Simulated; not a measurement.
# Run report: C₄₈H₂O, geometry relaxation (part 5 of 5)

Continued. System: C₄₈H₂O (slab, 51 atoms in the cell). Method: DFT PBE+D3(BJ), scalar-relativistic, plane waves, PAW, no spin polarisation; cutoff 420 eV, 3×2×1 k-mesh, Gaussian smearing of 0.05 eV. The structure derives from an entry of the Crystallography Open Database. The input holds or restrains some coordinates. It belongs to a series of runs on one base structure; here: 1 H2O a cell, donor, over a bridge C-C site.

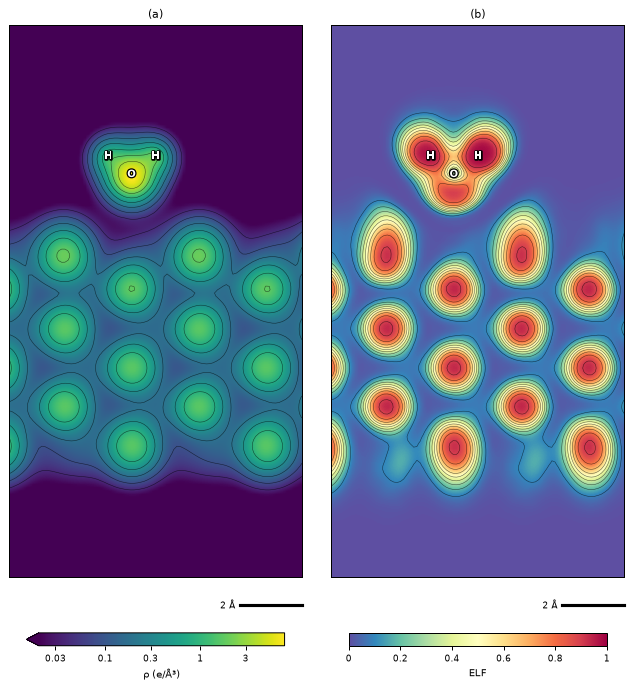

Fig. 1: (a) valence charge density (pseudo); (b) electron localisation function on the (110) plane of the calculation cell, a cut from vacuum to vacuum. The section cuts through O and H sites. The density dies away to nearly zero in the vacuum. The fields are those of the smooth PAW valence density.

### Results in brief

```json
{"quantity": "outcome", "value": "converged under the restraints of the input"}
{"quantity": "electrons treated", "value": "200"}
{"quantity": "free energy", "value": "−12618.5859 eV"}
{"quantity": "work function, top face", "value": "3.54 eV"}
{"quantity": "work function, bottom face", "value": "5.98 eV"}
{"quantity": "Fermi energy", "value": "0.971 eV"}
{"quantity": "gap on the k-point mesh", "value": "none (metallic)"}
{"quantity": "final volume", "value": "890.80 Å³"}
{"quantity": "work function (upper face)", "value": "3.54 eV"}
{"quantity": "largest force (length of the vector) at the end, held atoms and coordinates included", "value": "4.704 eV/Å"}
{"quantity": "wall time", "value": "5.4 min (CPU time 17 min)"}
{"quantity": "peak memory", "value": "2.2 GiB"}
```

### Remarks

The program warns: the exchange-correlation potential is rough where the density is thin.

Hardware: 4 threads of Arm Neoverse V2. The host was shared with other jobs. The program was a development build.
